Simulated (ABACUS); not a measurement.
# BN (P6_3mc) in ABACUS: equation of state

How stiff is BN in PBEsol, and what volume does it want? The cell is scaled to several volumes.

Program: ABACUS 3.10.1. These are calculated values, not measurements. Logs are shortened: lines on timing, memory, paths and dates and some standing lists are left out, and cuts for length are marked.

## 1. Starting point

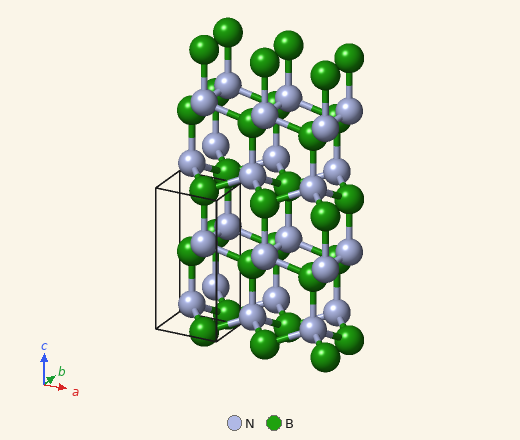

The structure, seen slightly off an axis (nitrogen light blue, boron green).

Measurements of this composition are mostly on another form, of space group No. 194.

## 2. Equation of state, PBEsol, 5.61 Å³/atom (volume scaled by 0.94)

Contents of INPUT:

```
INPUT_PARAMETERS
suffix              BN
calculation         scf
basis_type          pw
pseudo_dir          ./
symmetry            1
dft_functional      pbesol
ecutwfc             84
pseudo_rcut         7
nspin               1
nbands              12
ks_solver           dav
smearing_method     fd
smearing_sigma      0.00367493
scf_thr             1e-08
scf_nmax            100
mixing_type         broyden
mixing_beta         0.7
cal_force           1
cal_stress          1
kpar                4
```

Contents of STRU:

```
ATOMIC_SPECIES
N 14.0070 N.upf
B 10.8100 B.upf

LATTICE_CONSTANT
1.8897261246

LATTICE_VECTORS
2.5018037563 0.0000000000 0.0000000000
-1.2509018782 2.1666256083 0.0000000000
0.0000000000 0.0000000000 4.1405684416

ATOMIC_POSITIONS
Direct

N
0.0
2
0.3333333333 0.6666666667 0.1252760000 1 1 1
0.6666666667 0.3333333333 0.6252760000 1 1 1

B
0.0
2
0.3333333333 0.6666666667 0.4997240000 1 1 1
0.6666666667 0.3333333333 0.9997240000 1 1 1
```

Contents of KPT:

```
K_POINTS
0
Gamma
12 12 6 0 0 0
```

Potentials or basis: PseudoDojo NC SR 0.4.1 PBEsol standard, plane waves.

Command:

```console
$ OMP_NUM_THREADS=1 mpirun -np 4 abacus > log
```

running log:

```text
ABACUS v3.10.1

               Atomic-orbital Based Ab-initio Computation at UStc

 ------------------------------------------------------------------------------------

 READING GENERAL INFORMATION
                           global_out_dir = OUT.BN/
                           global_in_card = INPUT
                               pseudo_dir = ./
                              orbital_dir =
                                    DSIZE = 4
                                    GSIZE = 1

 READING UNITCELL INFORMATION
                                    ntype = 2
                  lattice constant (Bohr) = 1.88973
              lattice constant (Angstrom) = 1

 READING ATOM TYPE 1
                               atom label = N
                      L=0, number of zeta = 1
                      L=1, number of zeta = 1
                      L=2, number of zeta = 1
             number of atom for this type = 2

 READING ATOM TYPE 2
                               atom label = B
                      L=0, number of zeta = 1
                      L=1, number of zeta = 1
                      L=2, number of zeta = 1
             number of atom for this type = 2

                        TOTAL ATOM NUMBER = 4
DIRECT COORDINATES
    atom                   x                   y                   z     mag                  vx                  vy                  vz
taud_N1            0.3333333333        0.6666666667        0.1252760000  0.0000        0.0000000000        0.0000000000        0.0000000000
taud_N2            0.6666666667        0.3333333333        0.6252760000  0.0000        0.0000000000        0.0000000000        0.0000000000
taud_B1            0.3333333333        0.6666666667        0.4997240000  0.0000        0.0000000000        0.0000000000        0.0000000000
taud_B2            0.6666666667        0.3333333333        0.9997240000  0.0000        0.0000000000        0.0000000000        0.0000000000

                          Volume (Bohr^3) = 151.459
                             Volume (A^3) = 22.4438

 Lattice vectors: (Cartesian coordinate: in unit of a_0)
              +2.5018                  +0                  +0
              -1.2509            +2.16663                  +0
                   +0                  +0            +4.14057
 Reciprocal vectors: (Cartesian coordinate: in unit of 2 pi/a_0)
            +0.399712           +0.230774                  -0
                   -0           +0.461547                  -0
                   +0                  -0           +0.241513
 The esolver type has been set to : ksdft_pw

                PAO radial cut off (Bohr) = 7

 Read in pseudopotential file is N.upf
                     pseudopotential type = NC
          exchange-correlation functional = PBESOL
                 nonlocal core correction = 1
                        valence electrons = 5
                                     lmax = 1
                           number of zeta = 2
                     number of projectors = 4
                           L of projector = 0
                           L of projector = 0
                           L of projector = 1
                           L of projector = 1
                PAO radial cut off (Bohr) = 7

 Read in pseudopotential file is B.upf
                     pseudopotential type = NC
          exchange-correlation functional = PBESOL
                 nonlocal core correction = 1
                        valence electrons = 3
                                     lmax = 1
                           number of zeta = 2
                     number of projectors = 4
                           L of projector = 0
                           L of projector = 0
                           L of projector = 1
                           L of projector = 1
     initial pseudo atomic orbital number = 16

 SETUP THE ELECTRONS NUMBER
             electron number of element N = 5
       total electron number of element N = 10
             electron number of element B = 3
       total electron number of element B = 6
            AUTOSET number of electrons:  = 16
                           occupied bands = 8
                                   NBANDS = 12
                                   NLOCAL = 36

 SETUP THE PLANE WAVE BASIS
 energy cutoff for charge/potential (unit:Ry) = 336
            fft grid for charge/potential = [ 27, 27, 45 ]
                        fft grid division = [ 1, 1, 1 ]
        big fft grid for charge/potential = [ 27, 27, 45 ]
                                     nbxx = 32805
                                     nrxx = 32805

 SETUP PLANE WAVES FOR CHARGE/POTENTIAL
                    number of plane waves = 15747
                         number of sticks = 511

 PARALLEL PW FOR CHARGE/POTENTIAL
     PROC   COLUMNS(POT)             PW
        1            511          15747
 --------------- sum -------------------
        1            511          15747
                            number of |g| = 819
                                  max |g| = 30.379
                                  min |g| = 0

----------- Double Check Mixing Parameters Begin ------------
mixing_type: broyden
mixing_beta: 0.7
mixing_gg0: 1
mixing_gg0_min: 0.1
mixing_ndim: 8
----------- Double Check Mixing Parameters End ------------

 LATTICE VECTORS: (CARTESIAN COORDINATE: IN UNIT OF A0)
              +2.5018                  +0                  +0
              -1.2509            +2.16663                  +0
                   +0                  +0            +4.14057
                       right hand lattice = 1
                                   NORM_A = 2.5018
                                   NORM_B = 2.5018
                                   NORM_C = 4.14057
                           ALPHA (DEGREE) = 90
                           BETA  (DEGREE) = 90
                           GAMMA (DEGREE) = 120

 The lattice vectors have been changed (STRU_SIMPLE.cif)

(for optimal symmetric configuration:)
                             BRAVAIS TYPE = 4
                     BRAVAIS LATTICE NAME = 04. Hexagonal cell
                                    ibrav = 4
                                    IBRAV = 4
                                  BRAVAIS = HEXAGONAL CELL
                       LATTICE CONSTANT A = 2.5018
                                C/A RATIO = 1.65503
Original cell was already a primitive cell.
                        ROTATION MATRICES = 24
              PURE POINT GROUP OPERATIONS = 6
                   SPACE GROUP OPERATIONS = 12
                                       C2 = 0
                                       C3 = 2
                                       C4 = 0
                                       C6 = 0
                                       S1 = 3
                                       S3 = 0
                                       S4 = 0
                                       S6 = 0
                              POINT GROUP = C_3v
                                       C2 = 1
                                       C3 = 2
                                       C4 = 0
                                       C6 = 2
                                       S1 = 6
                                       S3 = 0
                                       S4 = 0
                                       S6 = 0
               POINT GROUP IN SPACE GROUP = C_6v

 SETUP K-POINTS
                                    nspin = 1
                   Input type of k points = Monkhorst-Pack(Gamma)
                                   nkstot = 864
                       right hand lattice = 1
(for reciprocal lattice: )
                             BRAVAIS TYPE = 4
                     BRAVAIS LATTICE NAME = 04. Hexagonal cell
                                    ibrav = 4
                       right hand lattice = 1
(for k-lattice: )
                             BRAVAIS TYPE = 4
                     BRAVAIS LATTICE NAME = 04. Hexagonal cell
                                    ibrav = 4
                       right hand lattice = 1
                        ROTATION MATRICES = 24
                               nkstot_ibz = 76
K-POINTS REDUCTION ACCORDING TO SYMMETRY
     IBZ    DIRECT_X    DIRECT_Y    DIRECT_Z  WEIGHT  ibz2bz
       1  0.00000000  0.00000000  0.00000000  0.0012       0
       2 -0.08333333  0.08333333  0.00000000  0.0069       1
       3 -0.16666667  0.16666667  0.00000000  0.0069       2
       4 -0.25000000  0.25000000  0.00000000  0.0069       3
       5 -0.33333333  0.33333333  0.00000000  0.0069       4
       6 -0.41666667  0.41666667  0.00000000  0.0069       5
[... 22 lines left out ...]
      29 -0.25000000  0.33333333  0.16666667  0.0278     159
      30 -0.33333333  0.41666667  0.16666667  0.0278     160
[... 46 further k points ...]

                               nkstot now = 76
[... K-POINTS DIRECT COORDINATES: 76 rows ...]

           k-point number in this process = 19
       minimum distributed K point number = 19
[... stars of the k points ...]

[... K-POINTS CARTESIAN COORDINATES: 19 rows ...]

[... K-POINTS DIRECT COORDINATES: 19 rows ...]

 SETUP PLANE WAVES FOR WAVE FUNCTIONS
     energy cutoff for wavefunc (unit:Ry) = 84
              fft grid for wave functions = [ 27, 27, 45 ]
                    number of plane waves = 2949
                         number of sticks = 163

 PARALLEL PW FOR WAVE FUNCTIONS
     PROC   COLUMNS(POT)             PW
        1            163           2949
 --------------- sum -------------------
        1            163           2949

 SETUP NONLOCAL PSEUDOPOTENTIALS IN PLANE WAVE BASIS
 N non-local projectors:
 projector 1 L=0
 projector 2 L=0
 projector 3 L=1
 projector 4 L=1
 B non-local projectors:
 projector 1 L=0
 projector 2 L=0
 projector 3 L=1
 projector 4 L=1
      TOTAL NUMBER OF NONLOCAL PROJECTORS = 32

 Init Non-Local PseudoPotential table :
 Init Non-Local-Pseudopotential done.

                                     npwx = 1982

 Make real space PAO into reciprocal space.
       max mesh points in Pseudopotential = 701
     dq(describe PAO in reciprocal space) = 0.01
                                    max q = 1104

 number of pseudo atomic orbitals for N is 2
WARNING: norm of atomic wavefunction # 2 of atomic type N is 0.999902, renormalized

 number of pseudo atomic orbitals for B is 2
WARNING: norm of atomic wavefunction # 1 of atomic type B is 0.999867, renormalized
WARNING: norm of atomic wavefunction # 2 of atomic type B is 0.997368, renormalized

 -------------------------------------------
 SELF-CONSISTENT
 -------------------------------------------
                                 init_chg = atomic

 PW ALGORITHM --------------- ION=   1  ELEC=   1--------------------------------

 Density error is 0.434541911678
                          Error Threshold = 0.01
----------------------------------------------------------
     Energy           Rydberg                 eV
----------------------------------------------------------
 E_KohnSham     -53.3714339985       -726.1556128110
 E_Harris       -51.2957521446       -697.9145123629
 E_Fermi        0.9177060707         12.4860316509
----------------------------------------------------------
[... 63 lines left out ...]
 Density error is 3.17881460164e-09
                          Error Threshold = 1.62346507988e-10
----------------------------------------------------------
     Energy           Rydberg                 eV
----------------------------------------------------------
 E_KohnSham     -53.4786399116       -727.6142240877
 E_KS(sigma->0) -53.4786399116       -727.6142240877
 E_Harris       -53.4785030654       -727.6123621995
 E_band         4.4849427616         61.0207767622
 E_one_elec     10.5990054453        144.2068671885
 E_Hartree      6.9427215701         94.4605729812
 E_xc           -17.4988911923       -238.0846288969
 E_Ewald        -53.5214757347       -728.1970353605
 E_entropy(-TS) -0.0000000000        -0.0000000000
 E_descf        0.0000000000         0.0000000000
 E_exx          0.0000000000         0.0000000000
 E_Fermi        0.9854561018         13.4078181127
----------------------------------------------------------

 charge density convergence is achieved
 final etot is -727.61422409 eV
 EFERMI = 13.407818113 eV

 STATE ENERGY(eV) AND OCCUPATIONS    NSPIN == 1
 1/19 kpoint (Cartesian) = 0.0000 0.0000 0.0000 (1967 pws)
       1       -8.88990     0.00231481
       2       -4.43594     0.00231481
       3       0.623011     0.00231481
       4        9.89499     0.00231481
       5        9.89499     0.00231481
       6        11.8375     0.00231481
       7        12.1397     0.00231481
       8        12.1397     0.00231481
       9        20.7355    5.21713e-67
      10        20.7355    5.21713e-67
      11        21.0121    2.06428e-69
      12        22.3352    6.63821e-81
[... 57 lines left out ...]
 6/19 kpoint (Cartesian) = -0.16655 0.096156 0.0000 (1970 pws)
       1       -5.28871      0.0138889
       2       -2.83961      0.0138889
       3        2.39015      0.0138889
       4        4.06285      0.0138889
       5        4.90237      0.0138889
       6        7.00144      0.0138889
       7        8.11014      0.0138889
       8        10.0299      0.0138889
       9        19.0433    1.56111e-51
      10        20.4213    1.67586e-63
      11        23.0101    5.47093e-86
      12        24.1663        0.00000

[... levels at 13 further k points ...]

------------------------------------------------------------------------------------------
 TOTAL-FORCE (eV/Angstrom)
------------------------------------------------------------------------------------------
                        N1         0.0000000000         0.0000000000         0.0418585786
                        N2         0.0000000000         0.0000000000         0.0418585786
                        B1         0.0000000000         0.0000000000        -0.0418585786
                        B2         0.0000000000         0.0000000000        -0.0418585786
------------------------------------------------------------------------------------------

----------------------------------------------------------------
 TOTAL-STRESS (KBAR)
----------------------------------------------------------------
       202.0467421106         0.0000000047         0.0000000000
         0.0000000047       202.0467420993         0.0000000000
         0.0000000000         0.0000000000       197.3574494789
----------------------------------------------------------------
 TOTAL-PRESSURE: 200.483645 KBAR

 --------------------------------------------
 !FINAL_ETOT_IS -727.6142240877495624 eV
 --------------------------------------------
```

It took 14 s on 4 MPI ranks of Intel Xeon Platinum 8175M at 2.50GHz (Skylake/Cascade Lake), shared host; peak memory 0.28 GiB.

Results:

* Free energy: -727.6142 eV
* Pressure: 20.0 GPa
* Largest force: 0.042 eV/Å
* Band gap on the k mesh: 4.94 eV, indirect (least direct gap 8.51 eV)

Caveat: there are fewer bands than atomic start orbitals, so a level may be missed at k points of high symmetry.

## 3. Equation of state, PBEsol, 5.73 Å³/atom (volume scaled by 0.96)

INPUT is that of step 2.

STRU: that of step 2 with these lines changed.

```diff
@@ -8,5 +8,5 @@
 LATTICE_VECTORS
-2.5018037563 0.0000000000 0.0000000000
--1.2509018782 2.1666256083 0.0000000000
-0.0000000000 0.0000000000 4.1405684416
+2.5194226731 0.0000000000 0.0000000000
+-1.2597113366 2.1818840378 0.0000000000
+0.0000000000 0.0000000000 4.1697283350
```

KPT is that of step 2.

Potentials or basis: PseudoDojo NC SR 0.4.1 PBEsol standard, plane waves.

Command:

```console
$ OMP_NUM_THREADS=1 mpirun -np 4 abacus > log
```

Wall time 13 s (4 MPI ranks of Intel Xeon Platinum 8175M at 2.50GHz (Skylake/Cascade Lake), shared host); peak memory 0.28 GiB.

The run converged. Its results:

| Quantity | Value |
| --- | --- |
| Free energy | -727.6599 eV |
| Pressure | 10.8 GPa |
| Largest force | 0.024 eV/Å |
| Band gap on the k mesh | 4.97 eV, indirect (least direct gap 8.41 eV) |

Caveat: there are fewer bands than atomic start orbitals, so a level may be missed at k points of high symmetry.

(Continued in part 2 of 2.)
